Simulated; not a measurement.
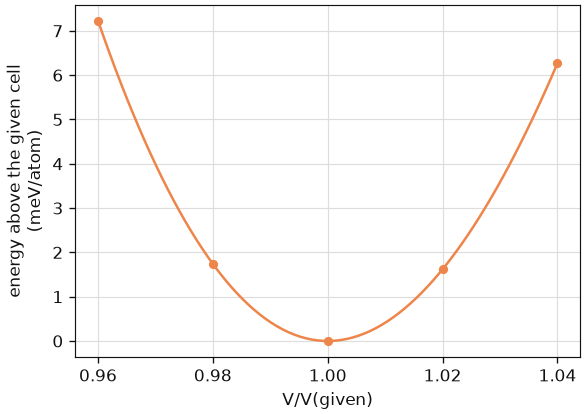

The plot gives the computed energy above the given cell against V/V(given).

Calculation: plane-wave density functional theory, PAW datasets, Gaussian smearing 0.05 eV: equation of state, the given zero-pressure cell scaled in volume with shape and atoms relaxed (as far as symmetry leaves them free). Level: r2SCAN with rVV10, no spin polarisation. The state reached is without moments.

**For which of these solids was it computed?**
A. ZrS, Fm-3m (No. 225), 17.7 Å³/atom
B. Sr₃SnO, Pm-3m (No. 221), 26.9 Å³/atom
C. SrC₂, C2/c (No. 15), 18.9 Å³/atom

B, Sr₃SnO: energy above the given cell from 0.00 meV/atom to 7.23 meV/atom. The others give: ZrS, energy above the given cell from 0.00 meV/atom to 13.71 meV/atom; SrC₂, energy above the given cell from 0.00 meV/atom to 5.14 meV/atom.

For Sr₃SnO, limits of the calculation: a gap on the mesh alone may be smaller or close between its points; no spin-orbit coupling, which matters for these elements.

Run times: 15 of the runs behind this (inputs of 2 to 6 atoms) took 1.1 to 40 s of wall time each (median 9.3 s), on 4 threads of Arm Neoverse N1 or Arm Neoverse V2. The hosts were shared with other jobs. The program was a development build.
